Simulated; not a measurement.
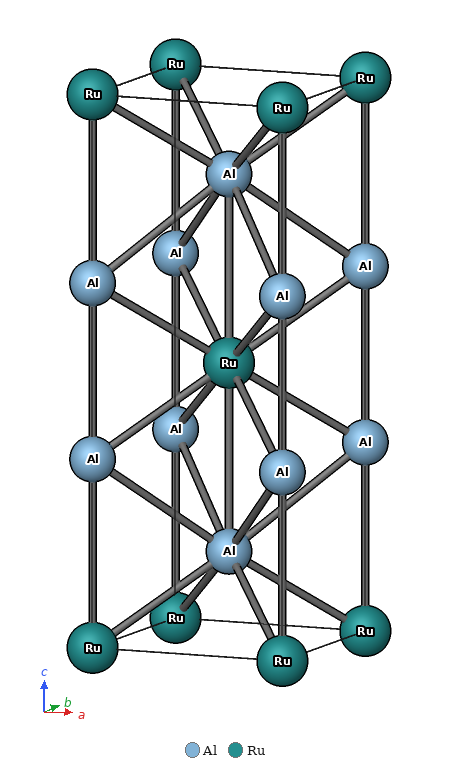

Structure drawing (ball-and-stick), viewed slightly off an axis. Lines trace the edges of the conventional unit cell. Cell: a = 3.12 Å, b = 3.12 Å, c = 8.44 Å, α = 90.00°, β = 90.00°, γ = 90.00°.

Provenance: a structure listed in the Materials Project. Earlier steps of the study may have refined or changed the cell and positions. A calculation with the program used it as input.

Q: In words:

A: It has the composition Al₂Ru. Space group I4/mmm (No. 139), lattice body-centred tetragonal. In the cell are 4 Al, 2 Ru, which makes 2 formula units. With all contacts inside bonding distance counted, the coordination numbers are Al 10 and Ru 10. Some metal-metal contacts may not be counted.

Computed with an electronic-structure code, DFT r2SCAN, scalar-relativistic, plane waves, PAW. Settings: a kinetic-energy cutoff of 500 eV, k-points about 0.16 Å⁻¹ apart, Gaussian smearing of 0.1 eV, no spin polarisation.

Q: What is the electronic character?

A: No gap: in this calculation bands cross the Fermi level.

Q: What charge does Bader's analysis assign to each element?

A: Al +1.63 e; Ru -3.25 e.

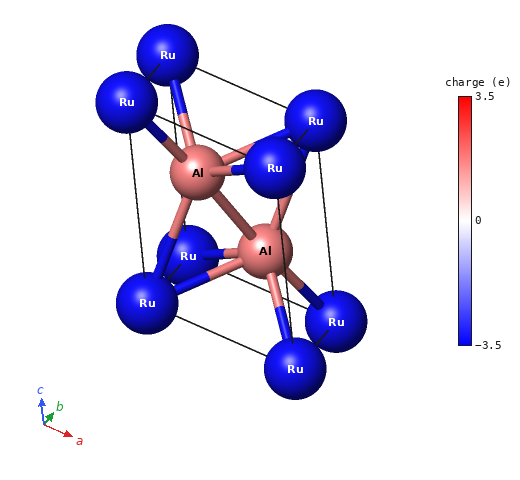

The atoms coloured by those charges. The run's cell of 3 atoms is drawn in a reduced setting, so axes and origin can differ from the first picture.

Q: Does the calculation find this structure at rest?

A: Yes. All forces vanish to within 0.01 eV/Å. The pressure is 0.0 GPa, close to zero.

Cost: a run of the r2SCAN single point behind this (3 atoms in its input) needed 83 s of wall time on one thread of Intel Xeon 6975P-C (Granite Rapids), with a peak memory of 1.2 GiB. Command: `dft run input.yaml --threads 1 --pin off --max-ram 2560MiB --backend cpu --events-out ev --progress --plain --runs-dir out`. The host was shared, so the time is rough. The program was a development build.
